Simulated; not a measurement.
# Calculations on HfSi₁₅

## 1. Relaxation

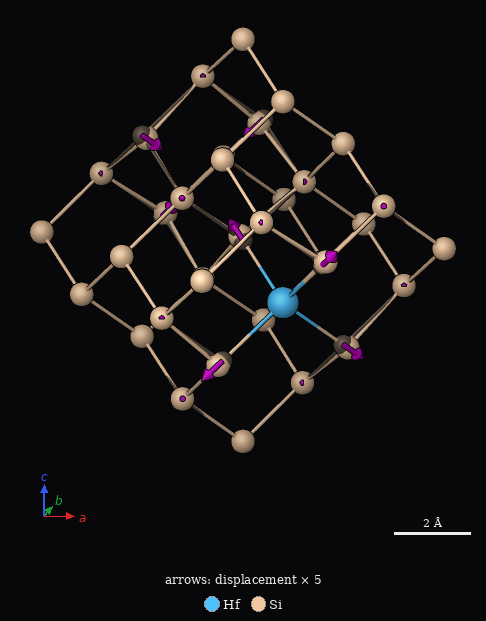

This is a relaxation of a defect cell of composition HfSi$_{15}$. The starting structure is drawn faded, the final one solid; purple arrows show the displacements, magnified 5 times.

Style: ball-and-stick. Shown: the atoms within 5.8 Å of the atom that moves most (axes of the conventional cell (4 times the calculation's cell) (origin shifted)), slightly off an axis. Lengths and directions refer to the drawn axes.

Case: Hf on a Si site (b), charge +0, atoms relaxed at the host's cell.

The calculation used DFT PBE, scalar-relativistic, plane waves, PAW.

Input
```yaml
crystal:
  lattice:
    - [0.0, 5.4700936587, -5.4700936587]
    - [5.4700936587, 5.4700936587, 0.0]
    - [5.4700936587, 0.0, -5.4700936587]
  atoms:
    - { symbol: Hf, position: [0.375, 0.375, 0.375] }
    - { symbol: Si, position: [0.375, 0.875, 0.375] }
    - { symbol: Si, position: [0.875, 0.375, 0.375] }
    - { symbol: Si, position: [0.875, 0.875, 0.375] }
    - { symbol: Si, position: [0.375, 0.375, 0.875] }
    - { symbol: Si, position: [0.375, 0.875, 0.875] }
    - { symbol: Si, position: [0.875, 0.375, 0.875] }
    - { symbol: Si, position: [0.875, 0.875, 0.875] }
    - { symbol: Si, position: [0.5, 0.5, 0.0] }
    - { symbol: Si, position: [0.5, 0.0, 0.0] }
    - { symbol: Si, position: [1.0, 0.5, 0.0] }
    - { symbol: Si, position: [1.0, 0.0, 0.0] }
    - { symbol: Si, position: [0.5, 0.5, 0.5] }
    - { symbol: Si, position: [0.5, 0.0, 0.5] }
    - { symbol: Si, position: [1.0, 0.5, 0.5] }
    - { symbol: Si, position: [1.0, 0.0, 0.5] }
  host:
    lattice:
      - [0.0, 2.7350468294, 2.7350468294]
      - [2.7350468294, 0.0, 2.7350468294]
      - [2.7350468294, 2.7350468294, 0.0]
    atoms:
      - { symbol: Si, position: [0.25, 0.25, 0.25] }
      - { symbol: Si, position: [0.0, 0.0, 0.0] }
basis:
  ecutwfc: 420
  xc_grid: 2
kpoints:
  mp_grid: { grid: [2, 2, 2], shift: [0.0, 0.0, 0.0] }
hamiltonian:
  xc: pbe
scf:
  occupations: { method: gaussian, width: 0.01 }
output:
  forces: true
  stress: false
  eigenvalues: true
  charged_corrections:
    defect_position: [0.375, 0.375, 0.375]
    epsilon: [[12.9823, 0.0, 0.0], [0.0, 12.9823, 0.0], [0.0, 0.0, 12.9823]]
  write_density: true
  write_potential: true
  elf: true
  volumetric_format: npy
relax:
  adjacent_minimum: "off"
  f_tol: 0.025
  max_steps: 45
```

Command:
```bash
dft run input.yaml --threads 4 --pin off --max-ram 10240MiB --backend cpu --events-out ev --progress --plain --runs-dir out
```

**Atoms of which element are displaced furthest, and by how much?**

Silicon: up to 0.17 Å, against 0.00 Å for hafnium.

**Describe the change and its energy.**

Over 3 geometry steps the energy falls by 1.041 eV per cell of the calculation. Largest force component: 1.9 eV/Å at the start, 0.019 eV/Å at the end. The largest moves, 0.17 Å, are those of Si9, Si13, Si14 and Si15. Si9 goes along [−1 1 1]. Hf stays in place. The cell doesn't change. Near-neighbour distances that change, for instance: Hf1–Si13 2.369 → 2.538 Å, Si2–Si13 2.369 → 2.333 Å, Si2–Si10 2.369 → 2.358 Å. Among the angles between lasting bonds that change: Si9–Si6–Si14 109.5° → 100.7°, Hf1–Si9–Si5 109.5° → 105.1°, Si5–Si9–Si6 109.5° → 113.5°.

Limits of the set-up: the periodic images lie only 7.7 Å apart, so the values are limited by the cell's size.

## 2. Relaxation

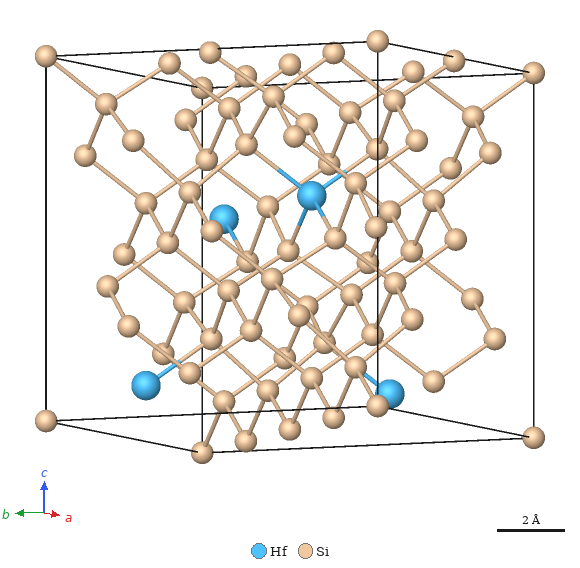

This is the input geometry for a relaxation of a defect cell of composition HfSi15 (cell charge +1). A ball-and-stick model of the conventional cell (4 times the calculation's cell), seen from a free direction. Lengths and directions refer to the drawn axes.

Case: Hf on a Si site (b), charge +1, atoms relaxed at the host's cell.

Method: DFT PBE, scalar-relativistic, plane waves, PAW.

Input
```yaml
crystal:
  lattice:
    - [0.0, 5.4700936587, -5.4700936587]
    - [5.4700936587, 5.4700936587, 0.0]
    - [5.4700936587, 0.0, -5.4700936587]
  atoms:
    - { symbol: Hf, position: [0.375, 0.375, 0.375], spin: 0.2 }
    - { symbol: Si, position: [0.372833788, 0.877166212, 0.372833788] }
    - { symbol: Si, position: [0.877166212, 0.372833788, 0.372833788] }
    - { symbol: Si, position: [0.877166212, 0.877166212, 0.372833788] }
    - { symbol: Si, position: [0.372833788, 0.372833788, 0.877166212] }
    - { symbol: Si, position: [0.372833788, 0.877166212, 0.877166212] }
    - { symbol: Si, position: [0.877166212, 0.372833788, 0.877166212] }
    - { symbol: Si, position: [0.875, 0.875, 0.875] }
    - { symbol: Si, position: [0.5089426083, 0.5089426083, -0.0268278248], spin: 0.2 }
    - { symbol: Si, position: [0.5012312556, -0.0004104185, -0.0004104185] }
    - { symbol: Si, position: [0.9995895815, 0.5012312556, -0.0004104185] }
    - { symbol: Si, position: [0.9995895815, -0.0004104185, -0.0004104185] }
    - { symbol: Si, position: [0.5089426083, 0.5089426083, 0.5089426083], spin: 0.2 }
    - { symbol: Si, position: [0.5089426083, -0.0268278248, 0.5089426083], spin: 0.2 }
    - { symbol: Si, position: [0.9731721752, 0.5089426083, 0.5089426083], spin: 0.2 }
    - { symbol: Si, position: [0.9995895815, -0.0004104185, 0.5012312556] }
  host:
    lattice:
      - [0.0, 2.7350468294, 2.7350468294]
      - [2.7350468294, 0.0, 2.7350468294]
      - [2.7350468294, 2.7350468294, 0.0]
    atoms:
      - { symbol: Si, position: [0.25, 0.25, 0.25] }
      - { symbol: Si, position: [0.0, 0.0, 0.0] }
total_charge: 1
basis:
  ecutwfc: 420
  xc_grid: 2
kpoints:
  mp_grid: { grid: [2, 2, 2], shift: [0.0, 0.0, 0.0] }
hamiltonian:
  xc: pbe
scf:
  occupations: { method: gaussian, width: 0.01 }
output:
  forces: true
  stress: false
  eigenvalues: true
  populations: true
  charged_corrections:
    defect_position: [0.375, 0.375, 0.375]
    epsilon: [[12.9823, 0.0, 0.0], [0.0, 12.9823, 0.0], [0.0, 0.0, 12.9823]]
  write_density: true
  write_potential: true
  elf: true
  volumetric_format: npy
magnetization:
  spin_polarized: true
relax:
  adjacent_minimum: "off"
  f_tol: 0.025
  max_steps: 45
```

Command:
```bash
dft run input.yaml --threads 4 --pin off --max-ram 10240MiB --backend cpu --events-out ev --progress --plain --runs-dir out
```

> What does the optimiser find from here?

The largest moves, 0.049 Å, are those of Si9, Si13, Si14 and Si15. Si15 goes along [1 −1 1]. Hf stays in place. The lattice vectors keep their values. Near-neighbour distances that change, for instance: Hf1–Si13 2.538 → 2.587 Å, Si8–Si10 2.361 → 2.345 Å, Si2–Si10 2.358 → 2.347 Å, Si2–Si13 2.333 → 2.340 Å. Among the angles between lasting bonds that change: Si13–Si2–Si14 100.7° → 97.3°. Over 2 accepted moves (3 points after the start) the energy falls by 0.101 eV per cell of the calculation. Largest force component: 0.38 eV/Å at the start, 0.0093 eV/Å at the end. 1 step only repeated the SCF at the same geometry.

Limits of the set-up: the k-point mesh may be coarse for a cell with partly filled bands; the periodic images lie only 7.7 Å apart, so the values are limited by the cell's size; the cell is charged, on a uniform background, and energies carry no finite-size correction.

## 3. Defect

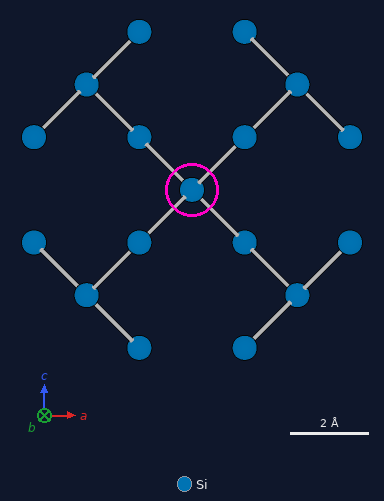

Perfect Si. A ball-and-stick model of the atoms within 5.4 Å of one point, in a slice 3.4 Å thick across the line of sight, seen along the b axis.

Computed with an electronic-structure code, DFT PBE, scalar-relativistic, plane waves, PAW. Set-up: plane-wave cutoff 420 eV; k-point mesh 2 × 2 × 2; occupations gaussian; smearing width 0.01 eV; collinear spin. The cell is small and the k-mesh coarse, so the numbers are rough. A uniform background neutralises the charged cell. The axes drawn are those of the host's conventional cell.

A silicon atom is replaced by hafnium at the ringed place, in charge state −1. The supercell has 16 sites, and the atoms are relaxed at the host's cell.

### How do the neighbours respond?

In the host the Si atom has 4 Si at 2.37 Å; the Hf atom ends with 4 Si at 2.53 Å. Of the host's atoms, a silicon atom moves furthest from its site, by 0.16 Å.

The relaxed defect, seen from the same direction:

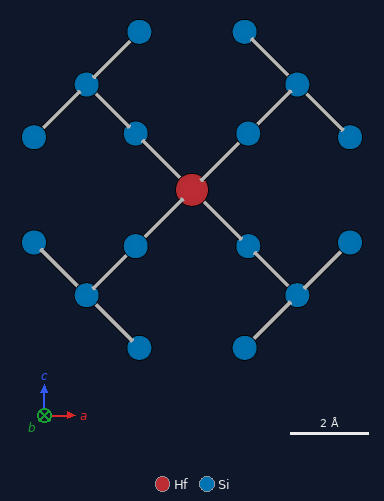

Wall-clock times with 16 atoms in the input, where recorded: PBE single point, 0.76 s on 4 threads of Arm Neoverse V2; PBE relaxation (3 runs), 5.4 to 11 s each on 4 threads of Arm Neoverse V1. Each time covers all that its run computed. The machines were shared, and the program was a development build.
